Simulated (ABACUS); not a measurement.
**Geometry relaxation of Cd (part 3 of 3)**

Continued. System: Cd (P6₃/mmc, 2 atoms in the cell). Method: Kohn-Sham DFT of a periodic cell, M06-L, SG15 ONCV 1.2 PBE, no spin polarisation (ABACUS 3.10.1); cutoff 1619.08 eV, 6×6×3 k-mesh, fermi-dirac of 0.05 eV. The structure derives from an entry of the Crystallography Open Database.

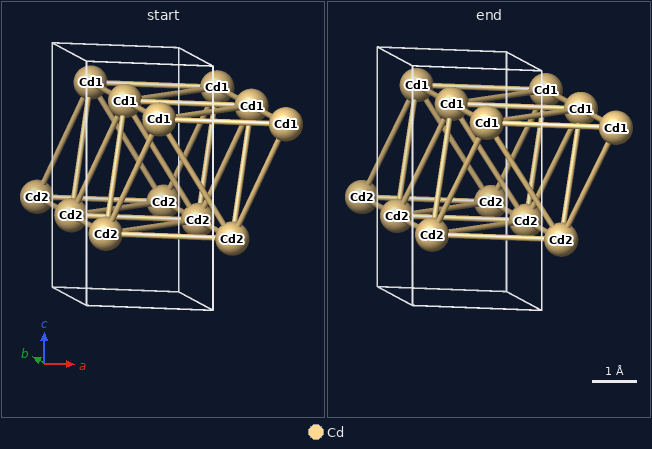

Figure 1. Before (left) and after (right) the relaxation, at one scale (ball-and-stick view of the cell of the calculation, repeated 2 × 3 × 1, seen slightly off an axis). No atom moves by more than 0.005 Å relative to the cell. The volume changes by +2.1 %, with a = b 2.979 → 3.038 Å (+2.0 %), c 5.618 → 5.512 Å (−1.9 %). Distances before and after: Cd1–Cd1 2.979 → 3.038 Å, Cd1–Cd2 3.294 → 3.267 Å. The space group stays P6_3/mmc (No. 194). After 3 geometry steps the energy has fallen by 18.4 meV per cell of the calculation. All forces vanish by symmetry, so only the cell relaxes. Pressure: 1.34 GPa at the start and 0.01 GPa at the end. (Atoms are counted from 1 in the order of the input.)

The run was set up as follows.

Input file
```
INPUT_PARAMETERS
suffix              Cd
calculation         cell-relax
basis_type          pw
pseudo_dir          ./
symmetry            1
dft_functional      MGGA_X_M06_L+MGGA_C_M06_L
ecutwfc             119
pseudo_rcut         10
nspin               1
nbands              24
ks_solver           dav
smearing_method     fd
smearing_sigma      0.00367493
scf_thr             1e-08
scf_nmax            100
mixing_type         broyden
mixing_beta         0.7
cal_force           1
cal_stress          1
mixing_tau          1
relax_nmax          60
force_thr_ev        0.02
relax_method        cg
out_stru            1
stress_thr          0.2
kpar                4
```

File STRU
```
ATOMIC_SPECIES
Cd 112.4140 Cd_ONCV_PBE-1.2.upf

LATTICE_CONSTANT
1.8897261246

LATTICE_VECTORS
2.9788700000 0.0000000000 0.0000000000
-1.4894350000 2.5797770946 0.0000000000
0.0000000000 0.0000000000 5.6176500000

ATOMIC_POSITIONS
Cartesian

Cd
0.0
2
1.4894350001 0.8599256981 4.2132375000 1 1 1
-0.0000000001 1.7198513965 1.4044125000 1 1 1
```

File KPT
```
K_POINTS
0
Gamma
6 6 3 0 0 0
```

Launched with:
```bash
OMP_NUM_THREADS=1 mpirun -np 4 abacus > log
```

Key numbers

| quantity | value |
| --- | --- |
| outcome | converged |
| space group (tolerance 0.01 Å) | P6₃/mmc (194) |
| electrons treated | 40 |
| free energy | −8463.1921 eV |
| Fermi energy | 16.532 eV |
| gap on the k-point mesh | none (metallic) |
| pressure | 0.01 GPa |
| final volume | 44.06 Å³ |
| largest force (length of the vector) at the end | under 0.001 eV/Å |
| final cell | a = 3.038 Å, b = 3.038 Å, c = 5.512 Å, α = 90.00°, β = 90.00°, γ = 120.00° |
| hardware | 4 threads of Intel Xeon (Sapphire Rapids), 16 GiB of memory available, shared host |
| wall time | 2.1 min (CPU time 8.5 min) |
| peak memory | 0.56 GiB |
